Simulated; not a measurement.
Run report: Lu₂Cr₂C₃, geometry relaxation (part 1 of 3)

System: Lu₂Cr₂C₃ (C2/m, 7 atoms in the cell).
Method: DFT r2SCAN, scalar-relativistic, plane waves, PAW, spin-polarised.

The structure derives from a Materials Project entry. Figures and captions count atoms from 1; the log counts them from 0 in places.

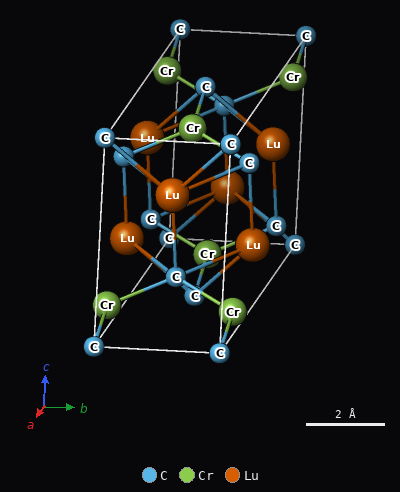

Figure 1. The starting structure (ball-and-stick view of the cell 2 times as large as that of the calculation, set on its symmetry axes, seen slightly off an axis). An atom can appear more than once, as a periodic image. Near neighbours in the periodic cell (some may lie outside the picture): C has 3 Cr at 1.95 to 2.00 Å and 3 Lu at 2.38 to 2.58 Å; C has 2 Cr at 1.89 Å and 4 Lu at 2.42 Å; Cr has 4 C at 1.89 to 2.00 Å; Lu has 5 C at 2.38 to 2.58 Å.

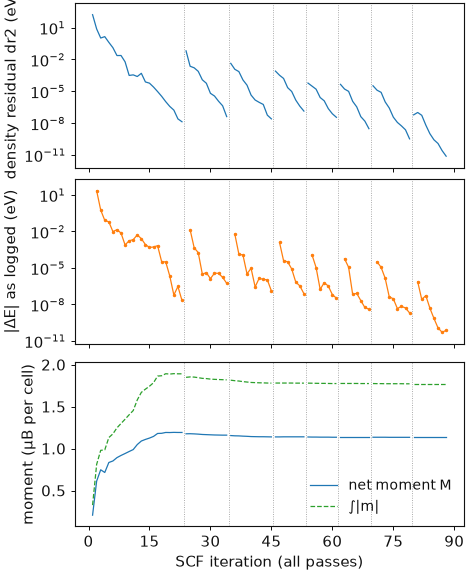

Figure 2. Convergence of the self-consistent field: density residual dr2, size of the energy change and magnetic moment against the SCF iteration. The dotted lines part the SCF passes of the relaxation: geometry steps, rejected trials and re-solves on a re-selected basis. The 8 passes take 8 to 23 iterations each, 88 in all. The net moment goes from 0.2 to 1.1 μB per cell.

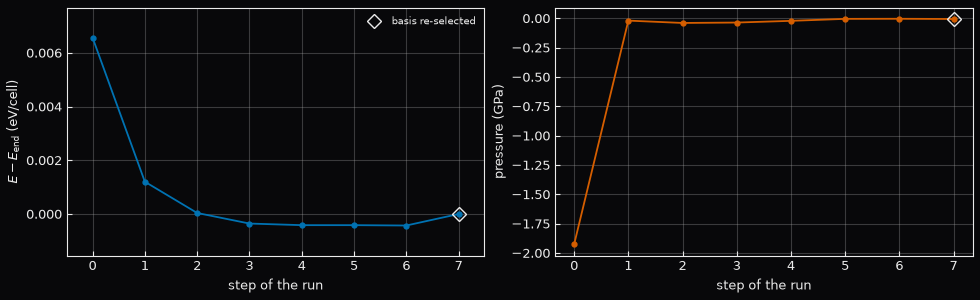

Figure 3. Progress of the relaxation, step by step (the first geometry is step 0 here and step 1 in the log). After 6 geometry steps the energy has fallen by 7.0 meV per cell of the calculation. The largest force component goes from 0.12 to 0.0027 eV/Å. The pressure goes from −1.93 to −0.01 GPa. The largest moves relative to the cell, 0.007 Å, are those of Lu6 and Lu7. By element the largest moves are Lu 0.007 Å, C 0.006 Å, Cr 0.002 Å. The volume changes by −1.0 %, with a 10.422 → 10.392 Å (−0.3 %), b 3.311 → 3.296 Å (−0.4 %), c 5.410 → 5.392 Å (−0.3 %). Distances before and after: C1–Cr5 2.002 → 1.988 Å, C1–Lu6 2.577 → 2.568 Å, C1–Lu7 2.375 → 2.367 Å, C1–Cr4 1.955 → 1.948 Å. The space group stays C2/m (No. 12). A last SCF at the same geometry on a re-selected plane-wave basis shifts the energy by +0.4 meV per cell of the calculation. (Atoms are counted from 1 in the order of the input.)

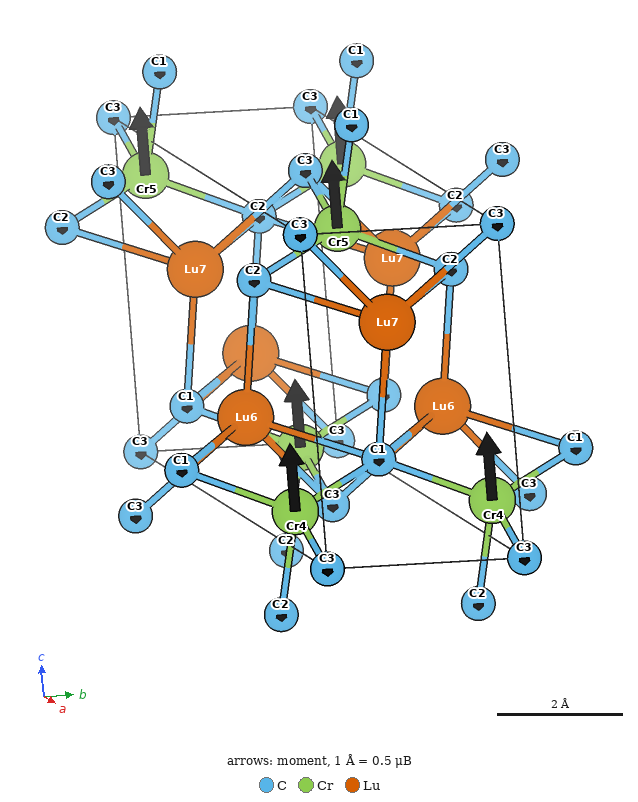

Figure 4. Magnetic moments of the sites as black arrows (ball-and-stick view of the cell 2 times as large as that of the calculation, set on its symmetry axes, seen slightly off an axis; bonded neighbours outside the cell are drawn too; atoms are numbered from 1 in the order of the input); small moments hardly show. The run is collinear, so the axis drawn is arbitrary. Site moments: Cr4, Cr5 (0.56 μB); C3 (−0.07 μB); C1, C2 (−0.06 μB). They are counted near the atoms and needn't add up to the moment of the cell.

The input and output of the run follow.

Input
```yaml
crystal:
  lattice:
    - [5.21081558, -1.65541351, 0.0]
    - [5.21081558, 1.65541351, 0.0]
    - [-1.52081417, 0.0, 5.19177233]
  atoms:
    - { symbol: C, position: [0.28203655, 0.28203655, 0.23625342] }
    - { symbol: C, position: [0.71796345, 0.71796345, 0.76374658] }
    - { symbol: C, position: [0.0, 0.0, 0.0] }
    - { symbol: Cr, position: [0.84536559, 0.84536559, 0.11828732], spin: 0.61 }
    - { symbol: Cr, position: [0.15463441, 0.15463441, 0.88171268], spin: 0.61 }
    - { symbol: Lu, position: [0.608099, 0.608099, 0.31501836] }
    - { symbol: Lu, position: [0.391901, 0.391901, 0.68498164] }
basis:
  ecutwfc: 500
kpoints:
  mp_grid: { grid: [10, 10, 6] }
hamiltonian:
  xc: r2scan
scf:
  occupations: { method: gaussian, width: 0.05 }
  lower_state_search: "off"
output:
  forces: true
  stress: true
  eigenvalues: true
  populations: true
magnetization:
  spin_polarized: true
relax:
  adjacent_minimum: "off"
  f_tol: 0.005
  max_steps: 80
  cell: { stress_tol: 0.05 }
```

Launched with:
```bash
dft run input.yaml --threads 8 --pin off --max-ram 14336MiB --backend cpu --events-out ev --progress --plain --runs-dir out
```

Output
```
Lu: projections on atomic orbitals take those of the free atom [Kr 4d10] 4f14 5s2 5p6 5d1 6s2, of charge +0.00 (hamiltonian.pseudopotentials.projection_atoms); the dataset's partial waves leave at most 5.1e-5 of an orbital's norm unspanned inside its sphere
Engine: dft, aarch64-unknown-linux-gnu
Pseudopotentials: kind: paw
Pseudopotential: C, paw, valence charge 4, recommended cutoff 500 eV (meta_gga), C.paw
Pseudopotential: Cr, paw, valence charge 14, recommended cutoff 500 eV (meta_gga), Cr.paw
Pseudopotential: Lu, paw, valence charge 25, recommended cutoff 500 eV (meta_gga), Lu.paw
Functional definition: r2SCAN
  parameter k0 = 0.174
  parameter k1 = 0.065
  parameter a1 = 4.9479
  exchange = r2scan_x(k0 = k0, k1 = k1, a1 = a1)
  correlation = r2scan_c
Crystal: 7 atoms, lattice volume = 89.569 Å³
Basis set: ecut = 500 eV, 2257 PW (Γ), exchange–correlation on 160×160×160 points (64 copies of the dense FFT grid, shifted against one another)
Bands: 55, of which v1, the nominal top of the filled ones, is band 45 counted from 1 (44 counted from 0)
Symmetry: 4 space group operations
Space group: C2/m (ITA 12), of the structure as read, at distance tolerance 4.5e-5 Å
Magnetic group: BNS 12.58 (UNI 65), of the structure as read, at distance tolerance 4.5e-5 Å
k-points: 172 of 600
Non-local potential: C, projectors of the file, l = 0: 2, l = 1: 2, l = 2: 1
Non-local potential: Cr, projectors of the file, l = 0: 3, l = 1: 2, l = 2: 3, l = 3: 1
Non-local potential: Lu, projectors of the file, l = 0: 3, l = 1: 2, l = 2: 2, l = 3: 3
PAW form: soft (Blöchl's): semilocal exchange-correlation on the pseudo side does not see the compensation charge
PAW frozen core: C, regenerated for the run's functional (the file was generated under x = pbe(κ = 0.804, μ = 0.2195149727645171), c = pbe(β = 0.06672455060314922))
PAW frozen core: Cr, regenerated for the run's functional (the file was generated under x = pbe(κ = 0.804, μ = 0.2195149727645171), c = pbe(β = 0.06672455060314922))
PAW frozen core: Lu, regenerated for the run's functional (the file was generated under x = pbe(κ = 0.804, μ = 0.2195149727645171), c = pbe(β = 0.06672455060314922))
PAW one-centre angular grid: C, 302 points (default); XC on 239 of its mesh's 2573 points in the sphere
PAW one-centre angular grid: Cr, 590 points (default); XC on 160 Gauss nodes
PAW one-centre angular grid: Lu, 974 points (default); XC on 160 Gauss nodes
Initial density: superposition of atomic densities (chi_scale 0.1, normalization cell, long waves kept (reshape's long-wave potential 0.04 eV rms))
Starting moments: Σ|m| = 1.22 μB on 2 of 7 sites
Initial wavefunctions: pseudopotential atomic-orbital guess
Functional: x = r2scan, c = r2scan; τ floored in thin density (d = 2e-4 eV/Å³)
```

Run time: the r2SCAN cell relaxation behind this (7 atoms in its input) took 5.3 min of wall time on 8 threads of Arm Neoverse V2, with a peak memory of 1.9 GiB. The host was shared, and the program was a development build.
